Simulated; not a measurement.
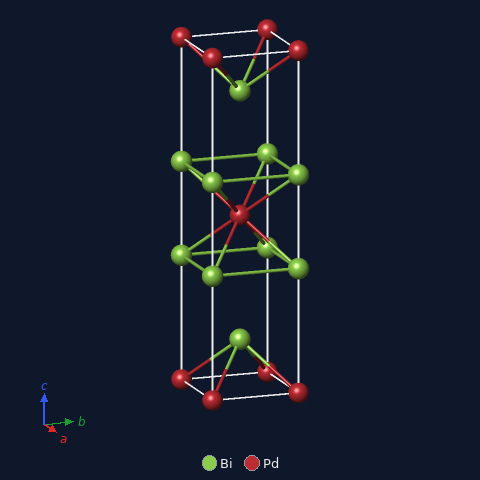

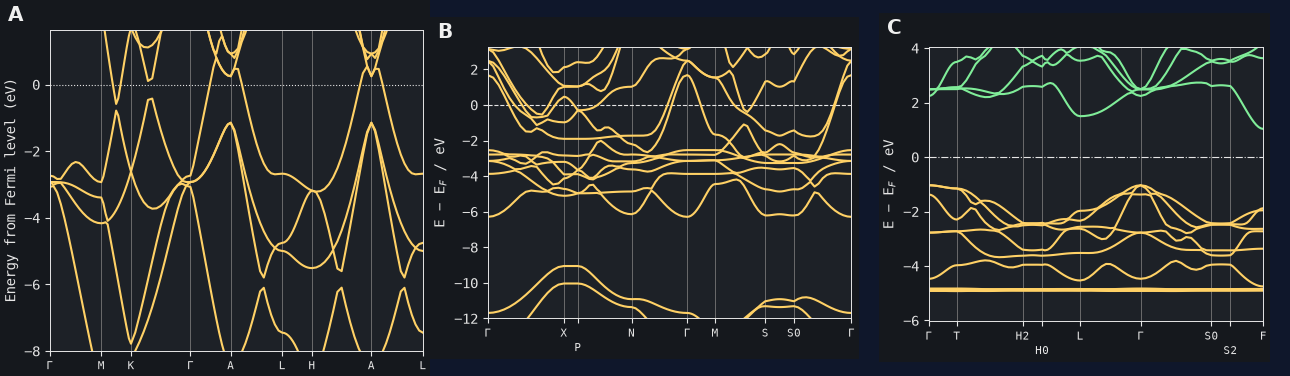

The first picture shows a structure, the second three computed band structures of different materials (energies from the Fermi level, put mid-gap where there is a gap). The structure was calculated with DFT, PBEsol, PAW with the program's default frozen-core files, scalar-relativistic, no spin polarisation.

Which plot belongs to the structure shown?

Answer. B. The structure is Bi$_{2}$Pd, space group I4/mmm (No. 139), 3 atoms in the cell, and the calculation gives a metal. The others: A is HfB$_{2}$, space group P6/mmm, 3 atoms in the cell (PBEsol, metal); C is KLuS$_{2}$, space group R-3m, 4 atoms in the cell (LDA, gap 2.1 eV).

Timing: 3 timed runs behind this (inputs of 3 to 4 atoms) took 27 to 34 s of wall time each, on one thread of Arm Neoverse V1 or Intel Xeon 6975P-C (Granite Rapids). The hosts were shared, and the program was a development build.
